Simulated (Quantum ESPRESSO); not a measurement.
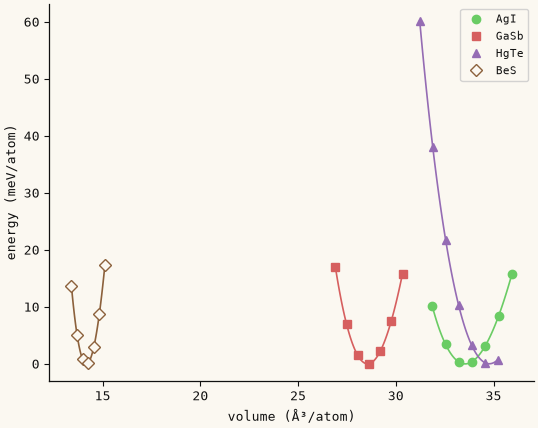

The plot gives the computed energy against volume, with one curve for each compound, for AgI, BeS, GaSb and HgTe (all in space group F-43m (No. 216)).

How it was computed, with Quantum ESPRESSO 7.5: plane-wave DFT, no spin polarisation; energies at scaled volumes of the given cell, shape and fractions fixed, counted from the fit's minimum, third-order Birch-Murnaghan fit. Level: PBEsol.

```csv
setting,value
occupations,Fermi–Dirac
smearing width,0.05 eV
potentials,GBRV 1.5 PBEsol
```

Settings that differ: AgI: density cutoff 6100 eV, wave cutoff 762 eV, k mesh 7×7×7; GaSb: density cutoff 6100 eV, wave cutoff 762 eV, k mesh 8×8×8; HgTe: density cutoff 4900 eV, wave cutoff 612 eV, k mesh 7×7×7; BeS: density cutoff 4900 eV, wave cutoff 612 eV, k mesh 9×9×9.

Q: Order the curves by fitted equilibrium volume, smallest first.

A: BeS 14.167, GaSb 28.559, AgI 33.546, HgTe 34.781 Å³/atom.

Q: Order the curves by fitted bulk modulus, smallest first.

A: AgI 34.4, HgTe 42.3, GaSb 51.0, BeS 97.2 GPa.

Caveats: spin-orbit coupling left out, heavy elements (HgTe).

The computed values:

AgI:
```csv
volume (Å³/atom),energy (meV/atom)
31.87,10.07
32.55,3.43
33.22,0.32
33.90,0.41
34.58,3.20
35.26,8.40
35.94,15.71
```

GaSb:
```csv
volume (Å³/atom),energy (meV/atom)
26.91,17.00
27.48,6.96
28.05,1.49
28.62,0.04
29.20,2.17
29.77,7.55
30.34,15.84
```

HgTe:
```csv
volume (Å³/atom),energy (meV/atom)
31.22,60.21
31.89,38.12
32.55,21.68
33.22,10.25
33.88,3.26
34.54,0.22
35.21,0.68
```

BeS:
```csv
volume (Å³/atom),energy (meV/atom)
13.40,13.58
13.69,5.14
13.98,0.81
14.26,0.18
14.55,2.94
14.83,8.76
15.12,17.37
```

Run times: 4 timed runs behind this (PBEsol equation of state; inputs of 2 atoms) took 48 s to 3.4 min of wall time each, on 2 MPI ranks of various Arm Neoverse and Intel Xeon processors. Launch command: `OMP_NUM_THREADS=1 mpirun -n 2 pw.x -nk 2 -in pw.in > pw.out`. The hosts were shared with other jobs, which can slow a run.
